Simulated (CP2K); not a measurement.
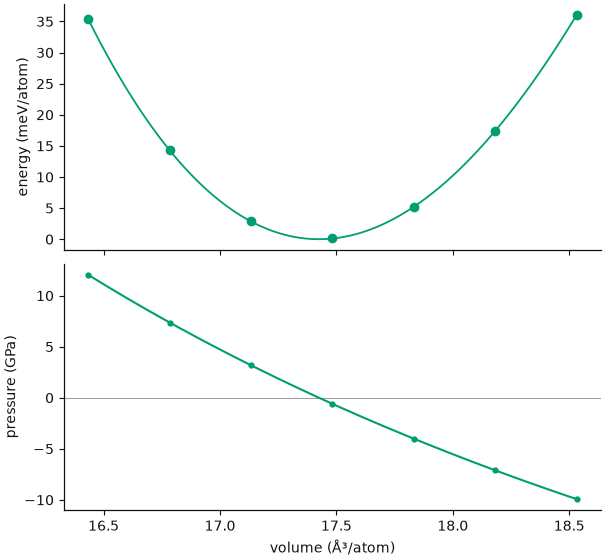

Method: DFT in Gaussian orbitals with a plane-wave density, no spin polarisation; energies at scaled volumes of the given cell, shape and fractions fixed, counted from the fit's minimum, third-order Birch-Murnaghan fit (CP2K 2026.2). Level: PBE.

k mesh 8×8×8; occupations Fermi–Dirac; smearing width 0.05 eV; potentials GTH PBE with UZH TZVP basis; density cutoff 6123 eV; program settings ngrids 4, basis sets Hf TZVP-MOLOPT-PBE-GTH-q12, basis sets Tc TZVP-MOLOPT-PBE-GTH-q15, cutoff ry 450 Ry, rel cutoff ry 60 Ry.

The given structure:
```
Hf Tc
1.0
     3.27000    0.00000    0.00000
     0.00000    3.27000    0.00000
     0.00000    0.00000    3.27000
Hf Tc
1 1
Direct
  0.00000 0.00000 0.00000
  0.50000 0.50000 0.50000
```

Figure. Energy and pressure against volume for HfTc, space group Pm-3m (No. 221).

A third-order Birch–Murnaghan fit gives V0 = 17.43 Å³/atom, B0 = 182 GPa and B′ = 4.0. The energy is 35.39 meV/atom at volume 16.43 Å³/atom and 36.05 meV/atom at 18.53 Å³/atom; the lowest computed point is at volume 17.48 Å³/atom (0.12 meV/atom), and no other minimum shows. The pressure falls from 12.04 GPa at volume 16.43 Å³/atom to −9.93 GPa at 18.53 Å³/atom, and changes sign near 17.43 Å³/atom.

Run time: the PBE equation of state behind this (2 atoms in its input) needed 13 min of wall time on one thread of Intel Xeon at 2.7 GHz. The host was shared with other jobs, which can slow a run.
